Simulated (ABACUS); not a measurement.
Electronic-structure run of InPd (part 1 of 2)

System: InPd (Pm-3m, 2 atoms in the cell).
Method: Kohn-Sham DFT of a periodic cell, PBE, SPMS ONCV 1.0 PBE, no spin polarisation (ABACUS 3.10.1).

The structure derives from a Materials Project entry. It belongs to a series of runs on one base structure; here: bands on the converged density.

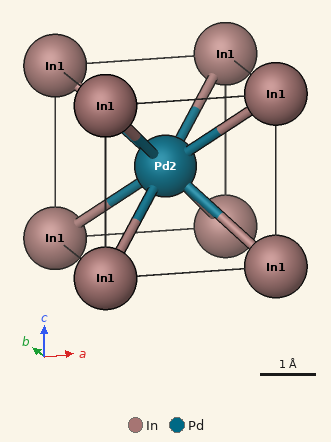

Fig. 1: The input geometry (ball-and-stick view of the cell of the calculation, seen slightly off an axis; atoms are numbered from 1 in the order of the input). Near neighbours in the crystal (not all of them lie inside the picture): In has 8 Pd at 2.83 Å; Pd has 8 In at 2.83 Å.

Summary

```json
{"quantity": "outcome", "value": "converged"}
{"quantity": "space group (tolerance 0.01 Å)", "value": "Pm-3m (221)"}
{"quantity": "electrons treated", "value": "31"}
{"quantity": "Fermi energy of the self-consistent step", "value": "17.964 eV"}
{"quantity": "hardware", "value": "4 threads of AMD EPYC (Zen 3), 32 GiB of memory available, shared host"}
```

Remarks

Points of doubt noted for this run: home made orbitals.

Input file
```
INPUT_PARAMETERS
suffix              InPd
calculation         nscf
basis_type          lcao
pseudo_dir          ./
orbital_dir         ./
symmetry            -1
dft_functional      pbe
ecutwfc             100.0
pseudo_rcut         7
nspin               1
nbands              26
ks_solver           genelpa
smearing_method     fd
smearing_sigma      0.00367493
scf_thr             1e-07
scf_nmax            100
mixing_type         broyden
mixing_beta         0.7
init_chg            file
out_band            1
```

File STRU
```
ATOMIC_SPECIES
In 114.8180 49_In_13_2.5_3.1_pbe_n_v1.0.upf
Pd 106.4200 46_Pd_18_1.9_2.2_pbe_n_v1.0.upf

NUMERICAL_ORBITAL
In_confined-atom_8au_2s2p2d.orb
Pd_confined-atom_7au_3s2p2d1f.orb

LATTICE_CONSTANT
1.8897261246

LATTICE_VECTORS
3.2718847800 0.0000000000 0.0000000000
0.0000000000 3.2718847800 0.0000000000
0.0000000000 0.0000000000 3.2718847800

ATOMIC_POSITIONS
Cartesian

In
0.0
1
0.0000000000 0.0000000000 0.0000000000 1 1 1

Pd
0.0
1
1.6359423900 1.6359423900 1.6359423900 1 1 1
```

File KPT
```
K_POINTS
8
Line
0.00000000 0.00000000 0.00000000 10 // G
0.00000000 0.50000000 0.00000000 10 // X
0.50000000 0.50000000 0.00000000 10 // M
0.00000000 0.00000000 0.00000000 10 // G
0.50000000 0.50000000 0.50000000 10 // R
0.00000000 0.50000000 0.00000000 1 // X
0.50000000 0.50000000 0.00000000 10 // M
0.50000000 0.50000000 0.50000000 1 // R
```

Run as:
```bash
OMP_NUM_THREADS=1 mpirun -np 4 abacus > log
```

What the program printed
```
ABACUS v3.10.1

               Atomic-orbital Based Ab-initio Computation at UStc

 ------------------------------------------------------------------------------------

 READING GENERAL INFORMATION
                           global_out_dir = OUT.InPd/
                           global_in_card = INPUT
                               pseudo_dir = ./
                              orbital_dir = ./
                                    DSIZE = 4
                                    GSIZE = 1

 READING UNITCELL INFORMATION
                                    ntype = 2
                  lattice constant (Bohr) = 1.88973
              lattice constant (Angstrom) = 1

 READING ATOM TYPE 1
                               atom label = In
                      L=0, number of zeta = 2
                      L=1, number of zeta = 2
                      L=2, number of zeta = 2
             number of atom for this type = 1

 READING ATOM TYPE 2
                               atom label = Pd
                      L=0, number of zeta = 3
                      L=1, number of zeta = 2
                      L=2, number of zeta = 2
                      L=3, number of zeta = 1
             number of atom for this type = 1

                        TOTAL ATOM NUMBER = 2
CARTESIAN COORDINATES ( UNIT =       1.889726124600 Bohr ).
    atom                   x                   y                   z     mag                  vx                  vy                  vz
tauc_In1            0.0000000000        0.0000000000        0.0000000000  0.0000        0.0000000000        0.0000000000        0.0000000000
tauc_Pd1            1.6359423900        1.6359423900        1.6359423900  0.0000        0.0000000000        0.0000000000        0.0000000000

                          Volume (Bohr^3) = 236.369
                             Volume (A^3) = 35.0262

 Lattice vectors: (Cartesian coordinate: in unit of a_0)
             +3.27188                  +0                  +0
                   +0            +3.27188                  +0
                   +0                  +0            +3.27188
 Reciprocal vectors: (Cartesian coordinate: in unit of 2 pi/a_0)
            +0.305634                  -0                  +0
                   -0           +0.305634                  -0
                   +0                  -0           +0.305634
 The esolver type has been set to : ksdft_lcao

                PAO radial cut off (Bohr) = 7

 Read in pseudopotential file is 49_In_13_2.5_3.1_pbe_n_v1.0.upf
                     pseudopotential type = NC
          exchange-correlation functional = PBE
                 nonlocal core correction = 1
                        valence electrons = 13
                                     lmax = 2
                           number of zeta = 3
                     number of projectors = 6
                           L of projector = 0
                           L of projector = 0
                           L of projector = 1
                           L of projector = 1
                           L of projector = 2
                           L of projector = 2
                PAO radial cut off (Bohr) = 7

 Read in pseudopotential file is 46_Pd_18_1.9_2.2_pbe_n_v1.0.upf
                     pseudopotential type = NC
          exchange-correlation functional = PBE
                 nonlocal core correction = 1
                        valence electrons = 18
                                     lmax = 2
                           number of zeta = 3
                     number of projectors = 6
                           L of projector = 0
                           L of projector = 0
                           L of projector = 1
                           L of projector = 1
                           L of projector = 2
                           L of projector = 2
     initial pseudo atomic orbital number = 18

 SETUP THE ELECTRONS NUMBER
            electron number of element In = 13
      total electron number of element In = 13
            electron number of element Pd = 18
      total electron number of element Pd = 18
            AUTOSET number of electrons:  = 31
                           occupied bands = 16
                                   NLOCAL = 44
                                   NBANDS = 26
                                   NBANDS = 26
                                   NLOCAL = 44

%%%%%%%%%%%%%%%%%%%%%%%%%%%%%%%%%%%%%%%%%%%%%%%%%%%%%%%%%%%%%%%%%%%%%%%%%%%%%%%%%%%%%%%%%%%%%%%%%%%%%%%%%%
 Warning: the number of valence electrons in pseudopotential > 3 for In: [Kr] 4d10 5s2 5p1
 Warning: the number of valence electrons in pseudopotential > 10 for Pd: [Kr] 4d10
 Pseudopotentials with additional electrons can yield (more) accurate outcomes, but may be less efficient.
 If you're confident that your chosen pseudopotential is appropriate, you can safely ignore this warning.
%%%%%%%%%%%%%%%%%%%%%%%%%%%%%%%%%%%%%%%%%%%%%%%%%%%%%%%%%%%%%%%%%%%%%%%%%%%%%%%%%%%%%%%%%%%%%%%%%%%%%%%%%%

 SETUP THE PLANE WAVE BASIS
 energy cutoff for charge/potential (unit:Ry) = 400
            fft grid for charge/potential = [ 40, 40, 40 ]
                        fft grid division = [ 5, 5, 5 ]
        big fft grid for charge/potential = [ 8, 8, 8 ]
                                     nbxx = 128
                                     nrxx = 16000

 SETUP PLANE WAVES FOR CHARGE/POTENTIAL
                    number of plane waves = 31919
                         number of sticks = 1209

 PARALLEL PW FOR CHARGE/POTENTIAL
     PROC   COLUMNS(POT)             PW
        1            303           7981
        2            303           7981
        3            302           7978
        4            301           7979
 --------------- sum -------------------
        4           1209          31919
                            number of |g| = 323
                                  max |g| = 36.1506
                                  min |g| = 0

----------- Double Check Mixing Parameters Begin ------------
mixing_type: broyden
mixing_beta: 0.7
mixing_gg0: 1
mixing_gg0_min: 0.1
mixing_ndim: 8
----------- Double Check Mixing Parameters End ------------

 SETUP K-POINTS
                                    nspin = 1
                                   nkstot = 62
K-POINTS DIRECT COORDINATES
 KPOINTS    DIRECT_X    DIRECT_Y    DIRECT_Z  WEIGHT
       1  0.00000000  0.00000000  0.00000000  1.0000
       2  0.00000000  0.05000000  0.00000000  1.0000
       3  0.00000000  0.10000000  0.00000000  1.0000
       4  0.00000000  0.15000000  0.00000000  1.0000
       5  0.00000000  0.20000000  0.00000000  1.0000
       6  0.00000000  0.25000000  0.00000000  1.0000
       7  0.00000000  0.30000000  0.00000000  1.0000
       8  0.00000000  0.35000000  0.00000000  1.0000
       9  0.00000000  0.40000000  0.00000000  1.0000
      10  0.00000000  0.45000000  0.00000000  1.0000
      11  0.00000000  0.50000000  0.00000000  1.0000
      12  0.05000000  0.50000000  0.00000000  1.0000
      13  0.10000000  0.50000000  0.00000000  1.0000
      14  0.15000000  0.50000000  0.00000000  1.0000
      15  0.20000000  0.50000000  0.00000000  1.0000
      16  0.25000000  0.50000000  0.00000000  1.0000
      17  0.30000000  0.50000000  0.00000000  1.0000
      18  0.35000000  0.50000000  0.00000000  1.0000
      19  0.40000000  0.50000000  0.00000000  1.0000
      20  0.45000000  0.50000000  0.00000000  1.0000
      21  0.50000000  0.50000000  0.00000000  1.0000
      22  0.45000000  0.45000000  0.00000000  1.0000
      23  0.40000000  0.40000000  0.00000000  1.0000
      24  0.35000000  0.35000000  0.00000000  1.0000
      25  0.30000000  0.30000000  0.00000000  1.0000
      26  0.25000000  0.25000000  0.00000000  1.0000
      27  0.20000000  0.20000000  0.00000000  1.0000
      28  0.15000000  0.15000000  0.00000000  1.0000
      29  0.10000000  0.10000000  0.00000000  1.0000
      30  0.05000000  0.05000000  0.00000000  1.0000
[... 32 further k points ...]

           k-point number in this process = 62
       minimum distributed K point number = 62

[... K-POINTS CARTESIAN COORDINATES: 62 rows ...]

[... K-POINTS DIRECT COORDINATES: 62 rows ...]

 SETUP PLANE WAVES FOR WAVE FUNCTIONS
     energy cutoff for wavefunc (unit:Ry) = 100
              fft grid for wave functions = [ 40, 40, 40 ]
                    number of plane waves = 5137
                         number of sticks = 357

 PARALLEL PW FOR WAVE FUNCTIONS
     PROC   COLUMNS(POT)             PW
        1             90           1286
        2             89           1283
        3             89           1285
        4             89           1283
 --------------- sum -------------------
        4            357           5137

 SET NONLOCAL PSEUDOPOTENTIAL PROJECTORS
 SET NONLOCAL PSEUDOPOTENTIAL PROJECTORS
 max number of nonlocal projetors among all species is 6

 -------------------------------------------
 NONSELF-CONSISTENT
 -------------------------------------------

 SETUP SEARCHING RADIUS FOR PROGRAM TO SEARCH ADJACENT ATOMS
                  longest orb rcut (Bohr) = 8
   longest nonlocal projector rcut (Bohr) = 3.1
                     search radius (Bohr) = 22.2
              searching radius is (Bohr)) = 22.2
         searching radius unit is (Bohr)) = 1.89
                         PeriodicBoundary = 1
                        Radius(unit:lat0) = 11.7
                                   glayer = [ 5, 5, 5 ]
                             glayer_minus = [ 4, 4, 4 ]
```
